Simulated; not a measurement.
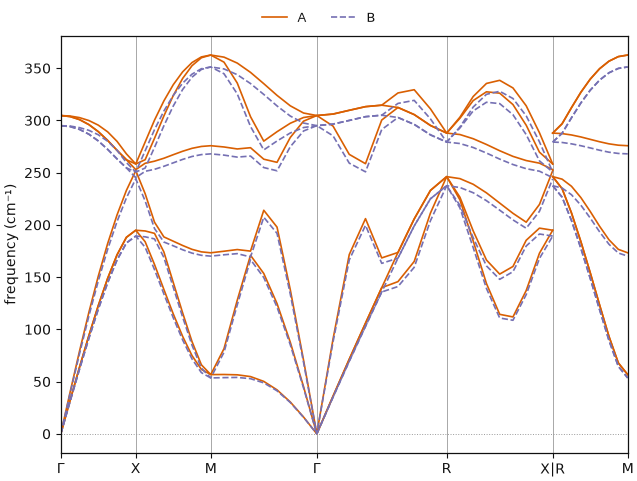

The figure compares two calculations of the phonon dispersion along Γ–X–M–Γ–R–X|R–M. The first is for ScAl, space group Pm-3m (No. 221).

Cell as given: a = 3.310 Å, b = 3.310 Å, c = 3.310 Å, α = 90.00°, β = 90.00°, γ = 90.00°; 2 atoms.

Calculation: harmonic phonon frequencies at points of high symmetry, interpolated from the force constants of a q mesh with the long-range term in polar insulators, imaginary frequencies are negative; plane waves with PAW datasets, Γ-centred k mesh. Level: LDA, no spin polarisation.

wave cutoff 420 eV; k mesh 12×12×12; occupations Fermi–Dirac; smearing width 0.15 eV; pressure 0 GPa; phonon method linear response; q mesh 2×2×2.

In the second, the cell is compressed by 2.0 % in volume, to 17.78 Å³/atom.

Question: Which of A and B is the second calculation, and what did the change do?

Answer: A. The highest frequency on the path rises from 351.2 to 362.6 cm⁻¹ (+3.2 %) and the lowest frequency at R rises from 237.5 to 246.2 cm⁻¹ (+3.7 %). The shift of the highest frequency on the path amounts to a Grüneisen parameter of 1.58.

For both, limits of the calculation: metal sensitive to the k mesh; the branches are interpolated from a coarse 2×2×2 mesh of wave vectors.

Run times: two timed runs behind this (LDA phonon) took 53 s of wall time each, on 2 threads of virtual AMD Turin (Zen 5). Launch command: `dft run input.yaml --threads 2 --pin off --max-ram 6144MiB --backend cpu --events-out ev --progress --plain --runs-dir out`. The hosts were shared with other jobs. The program was a development build.
